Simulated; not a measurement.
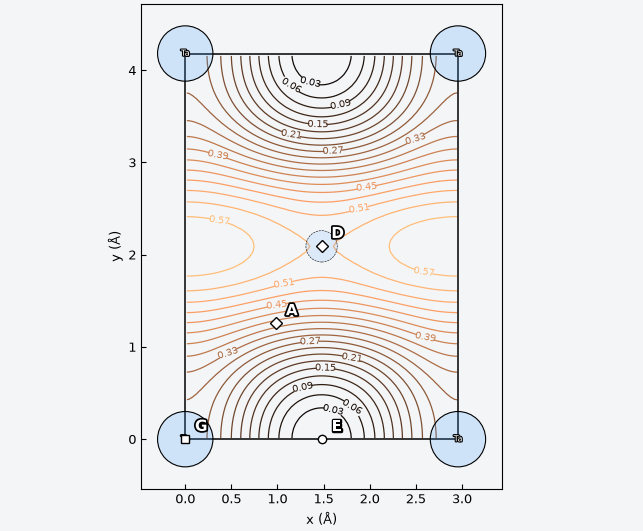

Cu on a Ta(110) slab cut from the Fm-3m phase, its upper half relaxed before the scan (16 atoms of substrate and one adsorbate in a 2 × 2 cell). 
- Cu is moved over the surface cell at a fixed height above a rigid substrate; the origin of the map has the adsorbate above Ta13; the height is held at 2.50 Å.
- Places are given modulo a cell vector. The map is drawn in real space over the plane of the surface.
- The scan uses a 6 × 10 grid; 24 points were computed and 36 follow by symmetry.
- Places are given in fractions of the 1 × 1 surface cell.
- Energies: eV, counted from the lowest grid point.
- The runs have no spin polarisation, so an open-shell adsorbate far from the surface lies too high. At a fixed height the lowest place need not be the adsorption site.
- Method: DFT PBE+D3(BJ), scalar-relativistic, plane waves, PAW. Settings: cutoff 420 eV, k-mesh 5×4×1, gaussian smearing 0.1 eV, no spin polarisation.

In the figure: contour lines labelled in eV, labelled circles for the atoms of the top layer and small ones for the second layer, the outline of one cell of the plane, lettered points. Between grid points the surface is interpolated.

### Is G the lowest point of the computed grid?

No. G lies 0.290 eV above the lowest grid point, which is at a bridge site between two Ta atoms, (3/6, 0/10) of the cell vectors.

### What kind of point is each of A, D, E, G: minimum, saddle, maximum or slope?

A: on a slope; D: saddle point; E: minimum; G: saddle point. (In these two coordinates alone; a stationary point may lie a little off the grid point.)

### Rank the lettered points by energy, lowest first.

E (0.000 eV), G (0.290 eV), A (0.377 eV), D (0.539 eV).

PAW datasets: the set soft_1.

The run behind this (17 atoms in its input) took 24 min of wall time on 4 threads of Intel Xeon 6975P-C (Granite Rapids). Launch command: `dft run input.yaml --threads 4 --pin off --max-ram 12288MiB --backend cpu --events-out ev --progress --plain --runs-dir out`. The host was shared, and the program was a development build.
